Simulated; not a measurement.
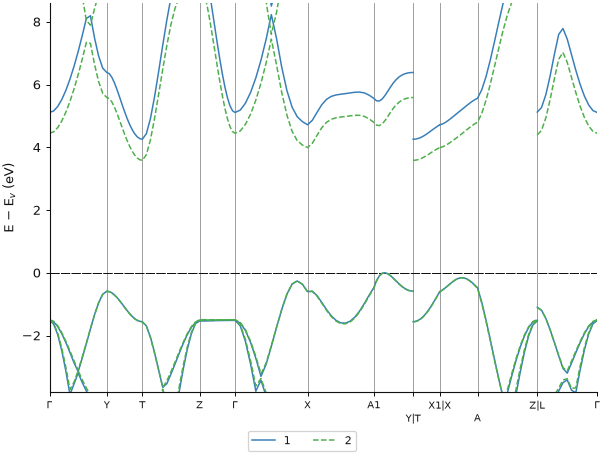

Band structures of BN, space group Fmm2, 2 atoms in the primitive cell (a = 4.11 Å, b = 2.50 Å, c = 3.71 Å, α = 80.29°, β = 36.85°, γ = 62.86°), by two methods on the same cell. Each is counted from its own valence-band top.

> Which curve is which? The methods: LDA, r2SCAN.

1 is r2SCAN; 2 is LDA. r2SCAN gives a gap of 4.26 eV along the path and LDA gives a gap of 3.58 eV along the path.

Settings. r2SCAN: built-in PAW, no spin polarisation, no spin-orbit coupling, 13×13×13 k mesh, 500 eV cutoff, Fermi-Dirac smearing of 0.05 eV. LDA: built-in PAW, no spin polarisation, no spin-orbit coupling, 13×13×13 k mesh, 420 eV cutoff, Fermi-Dirac smearing of 0.05 eV.

In reduced coordinates of the cell that was run, Y is (−0.5, −0.5, 0), T is (−1, −0.5, −0.5), Z is (−0.5, 0, −0.5), X is (0, −0.366, −0.366), A1 is (−0.5, −0.699, −0.199), X1 is (−1, −0.634, −0.634), A is (−0.5, −0.301, −0.801) and L is (−0.5, −0.5, −0.5). The cell is at −4 GPa in LDA and −1 GPa in r2SCAN. The PAW data sets were made with another functional. LDA, GGA and most meta-GGA functionals understate gaps. The usual form of BN is layered hexagonal.

Wall-clock times with 2 atoms in the input: LDA band structure, 6.1 s; r2SCAN band structure, 12 s. They ran on 2 threads of Intel Xeon at 2.7 GHz. Each time covers all that its run computed. The hosts were shared with other jobs. The program was a development build.
